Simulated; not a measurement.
**Energy of Fe along an even scaling of the cell**

System: Fe (P6₃/mmc, 2 atoms in the cell).
Method: Kohn-Sham DFT of a periodic cell, PBE, built-in PAW, spin-polarised.

The 6 runs differ only in the geometry, by an even scaling of the cell at fixed fractional positions. The structure derives from a Materials Project entry.

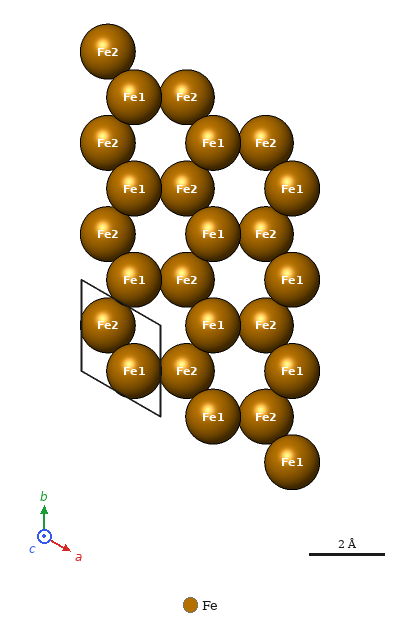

Figure 1. The structure of run 4 (spheres-only view of the cell of the calculation, repeated 3 × 4 × 1, along the c axis; atoms are numbered from 1 in the order of the input).

### Input of run 4
```yaml
crystal:
  lattice:
    - [2.4341575853, 0.0, 0.0]
    - [-1.2170787927, 2.1080423057, 0.0]
    - [0.0, 0.0, 3.84193447]
  atoms:
    - { symbol: Fe, position: [0.6666666667, 0.3333333333, 0.75], spin: 3.0 }
    - { symbol: Fe, position: [0.3333333333, 0.6666666667, 0.25], spin: 3.0 }
hamiltonian:
  xc: pbe
  pseudopotentials: { kind: paw }
magnetization:
  spin_polarized: true
kpoints:
  mp_grid: { grid: [12, 12, 7] }
scf:
  occupations: { method: fermi_dirac, width: 0.05 }
output:
  forces: true
  stress: true
  eigenvalues: true
```

Command:
```bash
dft run input.yaml --threads 2 --pin off --max-ram 5120MiB --backend cpu --events-out ev --progress --plain --runs-dir out
```

Lattice vectors (Å) and fractional positions of run 4:
```
   2.434158    0.000000    0.000000
  -1.217079    2.108042    0.000000
   0.000000    0.000000    3.841934
Fe  0.666667  0.333333  0.750000
Fe  0.333333  0.666667  0.250000
```

Run 3 differs from it as follows:
```diff
-    - [2.4341575853, 0.0, 0.0]
-    - [-1.2170787927, 2.1080423057, 0.0]
-    - [0.0, 0.0, 3.84193447]
+    - [2.417820465, 0.0, 0.0]
+    - [-1.2089102325, 2.0938939445, 0.0]
+    - [0.0, 0.0, 3.816148898]
```

### Results, with one run withheld

```tsv
run	volume per atom (Å³)	free energy per atom, from the lowest run given (meV)	pressure (GPa)
1	9.266	91.94	34.64
2	9.463	54.88	25.77
3	9.660	?	?
4	9.857	10.73	10.67
5	10.054	1.63	4.26
6	10.251	0.00	−1.50
```

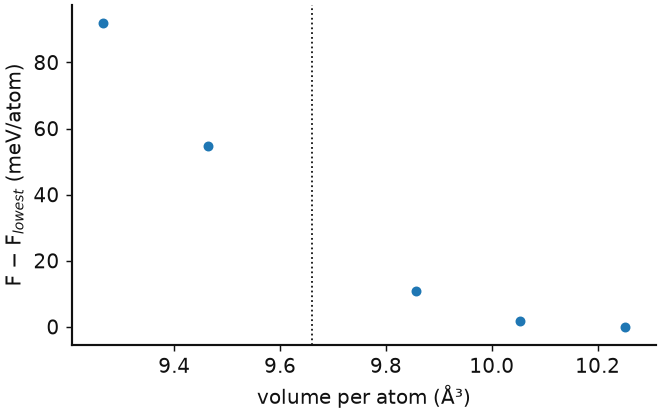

Figure 2. Free energy per atom of the runs given; the dotted line marks run 3.

Fit the runs given and predict run 3.

A cubic polynomial in V^(−2/3) (the Birch–Murnaghan form), fitted to the 5 runs given, misses them by under 0.01 meV per atom. With x = V^(−2/3) − 0.21886 Å⁻², it reads F = 17.63 + 5785.3 x + 4.7162e+05 x² + 5.9511e+05 x³ (meV per atom). At run 3 it gives 28.17 meV per atom, and the run itself gives 28.16. The slope of the fit gives a pressure −dF/dV of 17.82 GPa there, and the run prints 17.81 GPa. The fit has its minimum at 10.197 Å³ per atom, where V d²F/dV² gives 291 GPa. Cell shape and fractional positions are held, so this is the stiffness under even scaling; the relaxed bulk modulus wasn't computed.

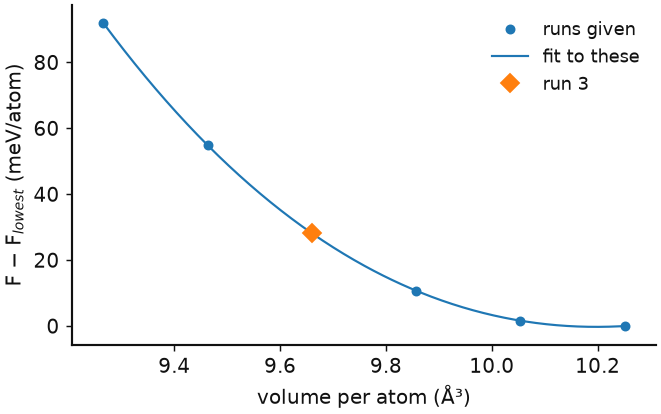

Figure 3. The fit and the withheld run.

### Output, shortened to warnings, some set-up lines, iterations and results (run 3)
```
WARN: the starting moments were not kept: the SCF closed with an absolute magnetisation of 3.5e-6 μB, where they sum to 6 μB in size (2 sites). That is at most 0.1 of that sum. Measured as dr2_m measures the in/out step, that magnetisation stands 1.1e-11 eV from none, at or under the dr2_threshold of 1.0e-7 eV: it is no larger than a step whose dr2_m would equal this threshold. The system may …
Basis set: ecut = 420 eV, 379 PW (Γ), exchange–correlation on 36×36×54 points (8 copies of the dense FFT grid, shifted against one another)
Symmetry: 24 space group operations
k-points: 76 of 1008
Initial density: superposition of atomic densities (chi_scale 0.1, normalization cell)
[...]
SCF iter   1: F=—  HF=-8963.552520 eV  |F-HF|=—  |Δ(HF+E_count)|=         —  Δρ=4.14e-1 (↑4.14e-1 ↓2.24e-1)  dr2=5.67e0  dr2_m=1.76e1  M=0.668 μB ∫|m|=0.730 μB  β_m=0.30  …
SCF iter   2: F=—  HF=-8960.280196 eV  |F-HF|=—  |Δ(HF+E_count)|=    3.27e0  Δρ=2.52e-1 (↑2.52e-1 ↓1.90e-1)  dr2=7.24e-1  dr2_m=8.58e0  M=0.690 μB ∫|m|=0.735 μB  β_m=0.58  …
SCF iter   3: F=—  HF=-8961.723088 eV  |F-HF|=—  |Δ(HF+E_count)|=    1.44e0  Δρ=1.45e-1 (↑1.45e-1 ↓3.02e-2)  dr2=2.75e0  dr2_m=8.92e-1  M=0.156 μB ∫|m|=0.198 μB  β_m=0.50  …
SCF iter   4: F=—  HF=-8960.722133 eV  |F-HF|=—  |Δ(HF+E_count)|=    1.00e0  Δρ=2.32e-2 (↑3.94e-3 ↓2.32e-2)  dr2=4.68e-2  dr2_m=2.94e-2  M=0.076 μB ∫|m|=0.111 μB  β_m=0.75  …
SCF iter   5: F=—  HF=-8960.775906 eV  |F-HF|=—  |Δ(HF+E_count)|=   5.38e-2  Δρ=9.43e-3 (↑7.38e-3 ↓9.43e-3)  dr2=3.21e-2  dr2_m=4.00e-4  M=0.010 μB ∫|m|=0.027 μB  β_m=0.87  …
SCF iter   6: F=—  HF=-8960.769941 eV  |F-HF|=—  |Δ(HF+E_count)|=   5.97e-3  Δρ=1.41e-3 (↑8.39e-4 ↓1.41e-3)  dr2=6.01e-4  dr2_m=2.10e-5  M=-0.002 μB ∫|m|=0.002 μB  β_m=0.80  …
SCF iter   7: F=—  HF=-8960.769993 eV  |F-HF|=—  |Δ(HF+E_count)|=   5.24e-5  Δρ=2.60e-4 (↑2.50e-4 ↓2.60e-4)  dr2=2.58e-5  dr2_m=9.02e-7  M=-0.000 μB ∫|m|=0.001 μB  β_m=0.90  …
SCF iter   8: F=—  HF=-8960.769994 eV  |F-HF|=—  |Δ(HF+E_count)|=   3.91e-7  Δρ=4.19e-5 (↑4.19e-5 ↓3.87e-5)  dr2=5.42e-8  dr2_m=2.63e-7  M=0.000 μB ∫|m|=0.000 μB  β_m=0.85  …
SCF iter   9: F=—  HF=-8960.769994 eV  |F-HF|=—  |Δ(HF+E_count)|=   9.35e-8  Δρ=1.29e-5 (↑1.29e-5 ↓1.25e-5)  dr2=8.09e-9  dr2_m=2.31e-8  M=0.000 μB ∫|m|=0.000 μB  β_m=0.93  …
SCF iter  10: F=—  HF=-8960.769994 eV  |F-HF|=—  |Δ(HF+E_count)|=   6.52e-9  Δρ=1.74e-6 (↑1.74e-6 ↓1.08e-6)  dr2=9.90e-10  dr2_m=2.41e-11  M=0.000 μB ∫|m|=0.000 μB  β_m=0.91  …
SCF iter  11: F=-8960.769994 eV  HF=-8960.769994 eV  |F-HF|=5.28e-11  |Δ(HF+E_count)|=  2.95e-10  Δρ=4.60e-7 (↑4.60e-7 ↓2.64e-7)  dr2=7.25e-11  dr2_m=2.46e-12  M=0.000 μB …
SCF 1 converged in 11 iterations: F = -8960.769994 eV  dr2 = 7.25e-11
WARN: the starting moments were not kept: the SCF closed with an absolute magnetisation of 3.5e-6 μB, where they sum to 6 μB in size (2 sites). That is at most 0.1 of that sum. Measured as dr2_m measures the in/out step, that magnetisation stands 1.1e-11 eV from none, at or under the dr2_threshold …
SCF converged after 11 iterations
Magnetization: 0.0000 μB (16.0000 up, 16.0000 down)
Absolute magnetization: 0.0000 μB (∫|ρ↑−ρ↓|, with the PAW one-centre terms)
Spin contamination: 0.0000 ħ² per cell (⟨S²⟩ above its minimum at these occupations)
Per-site moments (μB) at R_I (Å): [(1.6617200066910468e-6, 0.9752259625867343), (1.661720006396715e-6, 0.9752259625867343)]
Free energy (F): -8960.769994 eV
Harris-Foulkes:  -8960.769994 eV  (|F-HF|=5.28e-11)
Internal energy: -8960.751076 eV  (E = F + TS)
E sigma→0 (E₀):  -8960.760535 eV
Entropy (-TS):   -0.018918 eV (-9.459 meV/atom)
Fermi energy:    22.510155 eV
--- Per-component energies (eV) ---
  E_band       = -312.171559
  E_kinetic    = 714.980345
  E_local      = -3717.845439  (includes V_loc(G=0)·N_el)
  E_nonlocal   = 425.197300
  E_hartree    = 1582.381817
  E_xc         = -240.519960
  E_vxc        = -310.072857  (∫ρ·V_xc dr)
  E_paw        = -2726.731683  (= ΣΔE_a)
  E_vpaw       = -589.197466  (= ΣTr[D̂ρ^β])
[...]
```

Warnings of the run: starting moments were lost or changed.
